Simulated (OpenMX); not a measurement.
# Co: 7 runs along one coordinate

System: Co (P6₃/mmc, 2 atoms in the cell).
Method: Kohn-Sham DFT of a periodic cell, PBE, OpenMX 2013 PBE set, spin-polarised (OpenMX 3.8.5).

The 7 runs differ only in the geometry, by an even scaling of the cell at fixed fractional positions. The structure derives from a Materials Project entry.

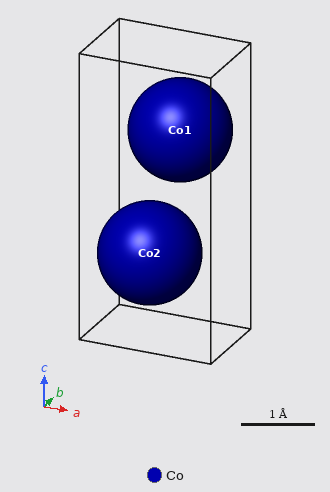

Figure 1. The structure of run 4 (spheres-only view of the cell of the calculation, seen at an oblique angle; atoms are numbered from 1 in the order of the input). An atom can appear more than once, as a periodic image.

**Input of run 4**
```
System.CurrrentDirectory             ./
System.Name                          Co
DATA.PATH                            ./DFT_DATA13
level.of.stdout                      1
level.of.fileout                     0
Species.Number                       1
<Definition.of.Atomic.Species
  Co  Co6.0H-s2p2d1          Co_PBE13H
Definition.of.Atomic.Species>

Atoms.Number                         2
Atoms.SpeciesAndCoordinates.Unit     FRAC
<Atoms.SpeciesAndCoordinates
    1  Co    0.6666666667    0.3333333333    0.7500000000   9.500  7.500
    2  Co    0.3333333333    0.6666666667    0.2500000000   9.500  7.500
Atoms.SpeciesAndCoordinates>

Atoms.UnitVectors.Unit               Ang
<Atoms.UnitVectors
     2.4719999032    0.0000000000    0.0000000000
    -1.2359999516    2.1408147143    0.0000000000
     0.0000000000    0.0000000000    4.0211440800
Atoms.UnitVectors>

scf.XcType                           GGA-PBE
scf.SpinPolarization                 on
scf.ElectronicTemperature            580.226
scf.energycutoff                     500.0
scf.maxIter                          160
scf.EigenvalueSolver                 band
scf.Kgrid                            13 13 7
scf.Mixing.Type                      rmm-diisk
scf.Init.Mixing.Weight               0.01
scf.Min.Mixing.Weight                0.001
scf.Max.Mixing.Weight                0.2
scf.Mixing.History                   40
scf.Mixing.StartPulay                15
scf.criterion                        1.0e-8
scf.stress.tensor                    on
MD.Type                              nomd
Band.dispersion                      on
Band.Nkpath                          9
<Band.kpath
   11   0.000000  0.000000  0.000000    0.500000  0.000000  0.000000  G M
    7   0.500000  0.000000  0.000000    0.333333  0.333333  0.000000  M K
   13   0.333333  0.333333  0.000000    0.000000  0.000000  0.000000  K G
    6   0.000000  0.000000  0.000000    0.000000  0.000000  0.500000  G A
   11   0.000000  0.000000  0.500000    0.500000  0.000000  0.500000  A L
    7   0.500000  0.000000  0.500000    0.333333  0.333333  0.500000  L H
   13   0.333333  0.333333  0.500000    0.000000  0.000000  0.500000  H A
    6   0.500000  0.000000  0.500000    0.500000  0.000000  0.000000  L M
    6   0.333333  0.333333  0.000000    0.333333  0.333333  0.500000  K H
Band.kpath>
```

Command:
```bash
openmx Co.dat -nt 1 > Co.std
```

Run 6 has the same physical settings and fractional positions; its lattice vectors (Å) are:
```
   2.504530    0.000000    0.000000
  -1.252265    2.168987    0.000000
   0.000000    0.000000    4.074060
```

**Results, with one run withheld**

```tsv
run	volume per atom (Å³)	free energy per atom, from the lowest run given (meV)
1	10.002	79.10
2	10.215	46.72
3	10.427	23.23
4	10.640	7.85
5	10.853	0.00
6	11.066	?
7	11.279	2.39
```

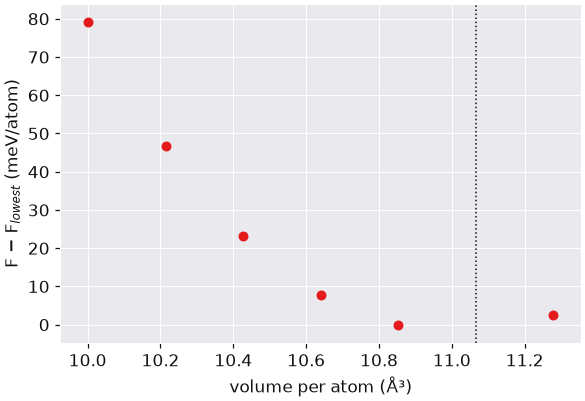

Figure 2. Free energy per atom of the runs given; the dotted line marks run 6.

Fit the runs given and predict run 6.

A cubic polynomial in V^(−2/3) (the Birch–Murnaghan form), fitted to the 6 runs given, misses them by at most 0.12 meV per atom. With x = V^(−2/3) − 0.20782 Å⁻², it reads F = 13.144 + 5187.6 x + 4.534e+05 x² + 1.0174e+06 x³ (meV per atom). At run 6 it gives −1.73 meV per atom, and the run itself gives −1.66. The fit has its minimum at 11.016 Å³ per atom, where V d²F/dV² gives 230 GPa. Cell shape and fractional positions are held, so this is the stiffness under even scaling; the relaxed bulk modulus wasn't computed.

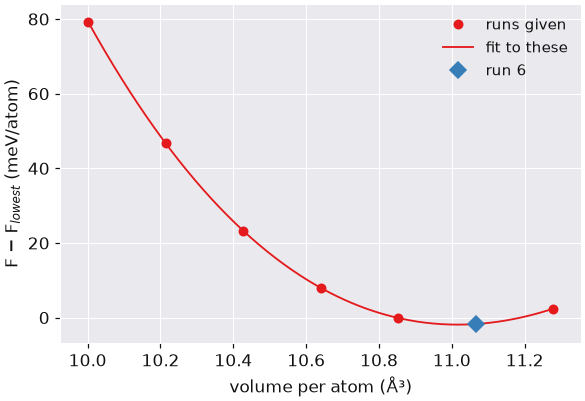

Figure 3. The fit and the withheld run.

**Some lines of the output (run 6)**
```
[...]
  Cell_Volume =    149.350613711681 (Bohr^3)
        Total energy (Hartree) at MD = 1
   kloop=0
   kloop=1
   kloop=591
```

Notes: With a small basis of atomic orbitals these values can differ much from converged plane-wave results.

Wall times with 2 atoms in the input: PBE single point (6 runs), 3.9 to 4.3 min each; PBE band structure, 4.2 min. They ran on one thread of Intel Xeon Platinum 8259CL (Skylake/Cascade Lake). This isn't a like-for-like benchmark. The hosts were shared with other jobs, which can slow a run.
